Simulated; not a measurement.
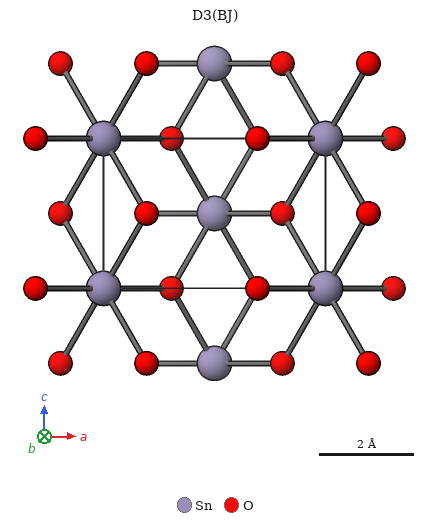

Crystalline SnO₂ (set up in P4_2/mnm), relaxed (cell and atoms) with several dispersion corrections. The picture shows the result with D3(BJ). Style: ball-and-stick. Shown: the cell of the calculation, along the b axis.

Computed with an electronic-structure code: PBEsol, built-in PAW. (plane-wave cutoff 420 eV; k-point mesh 6 × 6 × 8; occupations fermi-dirac; smearing width 0.05 eV; no spin polarisation; cell and atoms relaxed; force threshold 0.01 eV/Å)

| dispersion correction | volume (Å³/atom) | a (Å) | c (Å) |
| --- | --- | --- | --- |
| D3(BJ) | 12.015 | 4.744 | 3.204 |
| D4 | 12.052 | 4.749 | 3.206 |
| D3(BJ)-ATM | ? | ? | ? |
| none | 12.176 | 4.769 | 3.212 |

Q: Fill in the missing row.

A: With D3(BJ)-ATM the volume falls between D3(BJ) (12.015) and D4 (12.052). The calculation gives 12.037 Å³/atom (a = 4.747 Å, c = 3.205 Å). In order of volume: D3(BJ) < D3(BJ)-ATM < D4 < none; the spread is 1.3 %.

Whether another phase lies lower wasn't checked.

Run times: 4 timed runs behind this (inputs of 6 atoms) needed 13 to 15 s of wall time each, on 2 threads of Intel Xeon 6975P-C (Granite Rapids). For example: PBEsol cell relaxation, 13 s; PBEsol+D4 cell relaxation, 15 s. This isn't a like-for-like benchmark. The hosts were shared, so the times are rough. The program was a development build.
